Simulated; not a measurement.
A structure file:

```
O
1.0
     3.28987    0.00000    0.00000
     0.00000    3.50438    0.00000
     0.00000    0.00000    8.05883
O
8
Direct
  0.00000 0.00000 0.07524
  0.50000 0.00000 0.42476
  0.00000 0.50000 0.57524
  0.50000 0.50000 0.92476
  0.50000 0.00000 0.57524
  0.00000 0.00000 0.92476
  0.50000 0.50000 0.07524
  0.00000 0.50000 0.42476
```

Question: Interpret the file: composition, symmetry and coordination.

Answer: The element is oxygen. The atoms follow space group Fmmm (No. 69); the Bravais lattice is face-centred orthorhombic. The cell holds eight atoms. Around each O lies one O at 1.21 Å. The bonds build separate O2 groups.

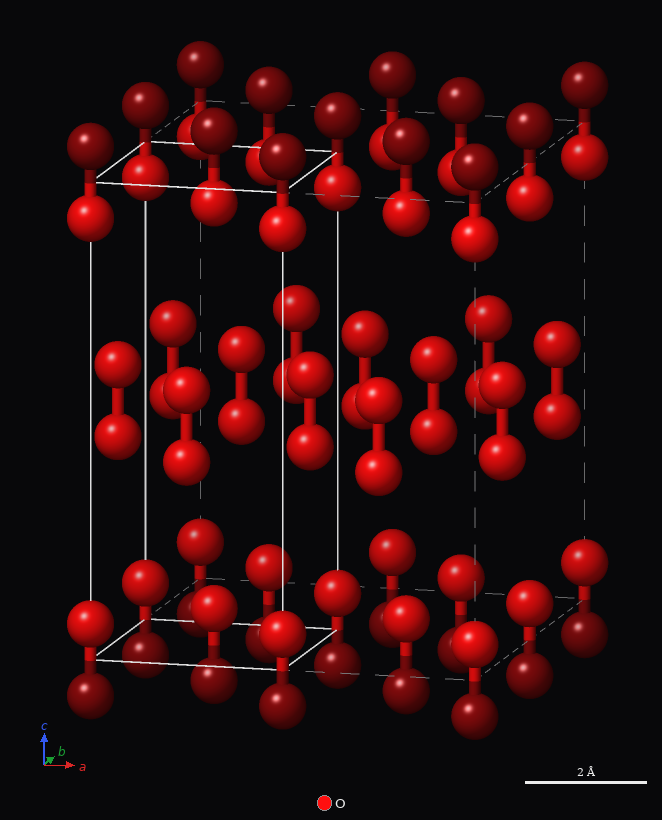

Structure drawing (ball-and-stick), viewed slightly off an axis. A block of 2×2×1 cells is shown, with one conventional unit cell in solid outline. Atoms just outside the outline that bond to atoms inside are added, in fainter colours.

The structure comes from a structure as deposited in the Crystallography Open Database. The geometry comes from a coarse first relaxation with DFT PBE+D3(BJ), scalar-relativistic, plane waves, PAW.

Timing: a run of the PBE+D3(BJ) cell relaxation behind this (2 atoms in its input) took 7.5 s of wall time on 2 threads of Intel Xeon 6975P-C (Granite Rapids). Launch command: `dft run input.yaml --threads 2 --pin off --max-ram 5120MiB --backend cpu --events-out ev --progress --plain --runs-dir out`. The host was shared, and the program was a development build.
